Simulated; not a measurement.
## Two runs on GaAs

System: GaAs (2 atoms in the cell).
Method of run A: DFT PBEsol, scalar-relativistic, plane waves, PAW, no spin polarisation.

The structure derives from an entry of the Crystallography Open Database. Text and figures count atoms from 1; the logs count them from 0 in places.

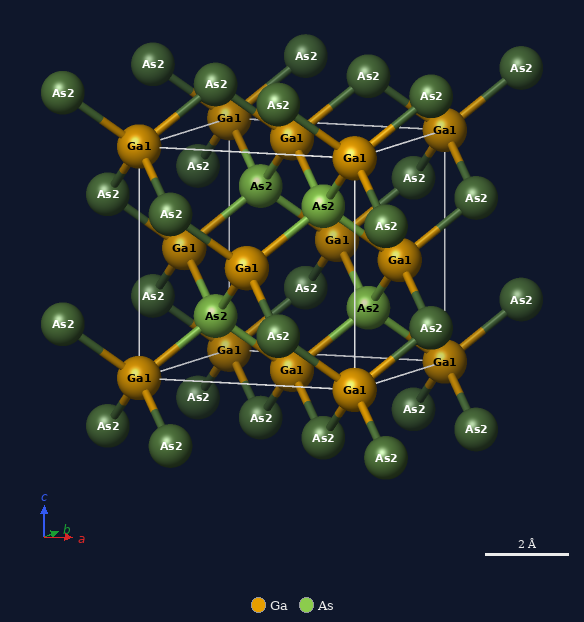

Fig. 1: The input geometry (ball-and-stick view of the cell 4 times as large as that of the calculation, set on its symmetry axes, seen slightly off an axis; neighbours outside the cell are drawn fainter; atoms are numbered from 1 in the order of the input).

Input, run A:
```yaml
crystal:
  lattice:
    - [0.0, 2.82685, 2.82685]
    - [2.82685, 0.0, 2.82685]
    - [2.82685, 2.82685, 0.0]
  atoms:
    - { symbol: Ga, position: [0.0, 0.0, 0.0] }
    - { symbol: As, position: [0.75, 0.75, 0.75] }
basis:
  ecutwfc: 420
kpoints:
  mp_grid: { grid: [12, 12, 12] }
hamiltonian:
  xc: pbesol
scf:
  occupations: { method: gaussian, width: 0.05 }
output:
  forces: true
  stress: true
  eigenvalues: true
```

Hardware: 1 thread of an x86-64 CPU, shared host.

Output, shortened to warnings, some set-up lines, iterations and results (run A):
```
Basis set: ecut = 420 eV, 893 PW (Γ), exchange–correlation on 54×54×54 points (8 copies of the dense FFT grid, shifted against one another)
Symmetry: 24 space group operations
k-points: 72 of 1728 (time reversal used)
Initial density: superposition of atomic densities (neutral atoms: chi_scale 0, normalization atom), corrected by the library's trained network
[...]
SCF iter   1: F=—  HF=-8556.863098 eV  |F-HF|=—  |Δ(HF+E_count)|=         —  Δρ=3.38e-3  dr2=8.29e-3  ethr=1.77e-3  ⟨swp⟩=5.9  Hψ=6227  notcnv=0
SCF iter   2: F=—  HF=-8556.859809 eV  |F-HF|=—  |Δ(HF+E_count)|=   3.29e-3  Δρ=1.23e-3  dr2=6.34e-4  ethr=2.96e-5  ⟨swp⟩=2.2  Hψ=2583  notcnv=0
SCF iter   3: F=—  HF=-8556.859824 eV  |F-HF|=—  |Δ(HF+E_count)|=   1.51e-5  Δρ=4.57e-4  dr2=9.70e-5  ethr=2.27e-6  ⟨swp⟩=2.0  Hψ=1944  notcnv=0
SCF iter   4: F=—  HF=-8556.859824 eV  |F-HF|=—  |Δ(HF+E_count)|=   3.70e-7  Δρ=2.18e-4  dr2=1.29e-5  ethr=3.46e-7  ⟨swp⟩=2.0  Hψ=1944  notcnv=0
SCF iter   5: F=—  HF=-8556.859829 eV  |F-HF|=—  |Δ(HF+E_count)|=   5.45e-6  Δρ=3.97e-5  dr2=3.98e-7  ethr=4.62e-8  ⟨swp⟩=2.0  Hψ=1944  notcnv=0
SCF iter   6: F=-8556.859830 eV  HF=-8556.859830 eV  |F-HF|=3.22e-9  |Δ(HF+E_count)|=   3.79e-7  Δρ=3.89e-6  dr2=5.01e-9  ethr=3.57e-10  ⟨swp⟩=5.0  Hψ=5698  notcnv=0
SCF 1 converged in 6 iterations: F = -8556.859830 eV  dr2 = 5.01e-9
SCF converged after 6 iterations
Free energy (F): -8556.859830 eV
Harris-Foulkes:  -8556.859830 eV  (|F-HF|=3.22e-9)
Internal energy: -8556.859830 eV  (E = F + TS)
E sigma→0 (E₀):  -8556.859830 eV
Fermi energy:    8.273126 eV
--- Per-component energies (eV) ---
  E_band       = -316.251450
  E_kinetic    = 219.420679
  E_local      = -3918.802896  (includes V_loc(G=0)·N_el)
  E_nonlocal   = -242.313573
  E_hartree    = 1971.703373
  E_xc         = -147.270112
  E_vxc        = -137.465837  (∫ρ·V_xc dr)
  E_paw        = -3742.698781  (= ΣΔE_a)
  E_vpaw       = -180.500952  (= ΣTr[D̂ρ^β])
  E_aug_tail   = -0.000140  (compensation charges beyond the density's cutoff)
  E_ewald      = -2698.727786
  E_core_change = 1.829407  (= ΣΔE_core)
  E_smearing   = -0.000000  (= −TS)
  E_closure    = 0.000000  (closes the sum)
  Σ components = -8556.859830   (vs F -8556.859830, Δ=0.00e0)
--- Forces (eV/Å), atoms counted from 1 ---
  atom   1  Ga    -0.00000000     0.00000000     0.00000000
  atom   2  As     0.00000000    -0.00000000     0.00000000
  max |Σ_I F_I| component: 2.04e-16 eV/Å
--- Stress (GPa, compression-positive) ---
        0.206865       0.000000      -0.000000
       -0.000000       0.206865       0.000000
       -0.000000       0.000000       0.206865
  P = ⅓ Tr σ = 0.2069 GPa (2.069 kbar)
```

The input of run B differs as follows (lines with − go, lines with + come):
```diff
-  mp_grid: { grid: [12, 12, 12] }
+  mp_grid: { grid: [10, 10, 10] }
```

How does run B compare with run A?

The free energy of run B is 0.50 meV per atom higher, which measures how much it depends on this numerical setting. The number of SCF iterations is the same. The irreducible k-points go from 72 to 47.

Output, shortened to warnings, some set-up lines, iterations and results (run B):
```
Basis set: ecut = 420 eV, 893 PW (Γ), exchange–correlation on 54×54×54 points (8 copies of the dense FFT grid, shifted against one another)
Symmetry: 24 space group operations
k-points: 47 of 1000 (time reversal used)
Initial density: superposition of atomic densities (neutral atoms: chi_scale 0, normalization atom), corrected by the library's trained network
[...]
SCF iter   1: F=—  HF=-8556.862066 eV  |F-HF|=—  |Δ(HF+E_count)|=         —  Δρ=3.34e-3  dr2=8.14e-3  ethr=1.77e-3  ⟨swp⟩=5.9  Hψ=4075  notcnv=0
SCF iter   2: F=—  HF=-8556.858816 eV  |F-HF|=—  |Δ(HF+E_count)|=   3.25e-3  Δρ=1.21e-3  dr2=6.19e-4  ethr=2.91e-5  ⟨swp⟩=2.2  Hψ=1692  notcnv=0
SCF iter   3: F=—  HF=-8556.858834 eV  |F-HF|=—  |Δ(HF+E_count)|=   1.74e-5  Δρ=4.51e-4  dr2=9.46e-5  ethr=2.21e-6  ⟨swp⟩=2.0  Hψ=1269  notcnv=0
SCF iter   4: F=—  HF=-8556.858834 eV  |F-HF|=—  |Δ(HF+E_count)|=   2.32e-8  Δρ=2.15e-4  dr2=1.27e-5  ethr=3.38e-7  ⟨swp⟩=2.0  Hψ=1269  notcnv=0
SCF iter   5: F=—  HF=-8556.858839 eV  |F-HF|=—  |Δ(HF+E_count)|=   5.29e-6  Δρ=3.94e-5  dr2=3.94e-7  ethr=4.53e-8  ⟨swp⟩=2.0  Hψ=1269  notcnv=0
SCF iter   6: F=-8556.858839 eV  HF=-8556.858839 eV  |F-HF|=3.43e-9  |Δ(HF+E_count)|=   3.76e-7  Δρ=3.89e-6  dr2=4.99e-9  ethr=3.57e-10  ⟨swp⟩=5.0  Hψ=3729  notcnv=0
SCF 1 converged in 6 iterations: F = -8556.858839 eV  dr2 = 4.99e-9
SCF converged after 6 iterations
Free energy (F): -8556.858839 eV
Harris-Foulkes:  -8556.858839 eV  (|F-HF|=3.43e-9)
Internal energy: -8556.858839 eV  (E = F + TS)
E sigma→0 (E₀):  -8556.858839 eV
Fermi energy:    8.273550 eV
--- Per-component energies (eV) ---
  E_band       = -316.240422
  E_kinetic    = 219.423277
  E_local      = -3918.822081  (includes V_loc(G=0)·N_el)
  E_nonlocal   = -242.305003
  E_hartree    = 1971.722780
  E_xc         = -147.266393
  E_vxc        = -137.461893  (∫ρ·V_xc dr)
  E_paw        = -3742.712898  (= ΣΔE_a)
  E_vpaw       = -180.524681  (= ΣTr[D̂ρ^β])
  E_aug_tail   = -0.000140  (compensation charges beyond the density's cutoff)
  E_ewald      = -2698.727786
  E_core_change = 1.829407  (= ΣΔE_core)
  E_smearing   = -0.000000  (= −TS)
  E_closure    = 0.000000  (closes the sum)
  Σ components = -8556.858839   (vs F -8556.858839, Δ=0.00e0)
--- Forces (eV/Å), atoms counted from 1 ---
  atom   1  Ga    -0.00000000     0.00000000    -0.00000000
  atom   2  As     0.00000000     0.00000000    -0.00000000
  max |Σ_I F_I| component: 2.04e-16 eV/Å
--- Stress (GPa, compression-positive) ---
        0.197891       0.000000      -0.000000
        0.000000       0.197891       0.000000
       -0.000000       0.000000       0.197891
  P = ⅓ Tr σ = 0.1979 GPa (1.979 kbar)
```

The two runs side by side:

| quantity | run A | run B |
| --- | --- | --- |
| outcome | converged | converged |
| free energy per atom (eV) | −4278.4299 | −4278.4294 |
| gap on the mesh (eV) | 0.44 | 0.44 |
| pressure (GPa) | 0.21 | 0.20 |
| largest force (eV/Å) | 0.000 | 0.000 |
| SCF iterations | 6 | 6 |
| irreducible k-points | 72 | 47 |
| plane waves at Γ | 893 | 893 |
| wall time (shared host) | 2.1 s | 1.4 s |
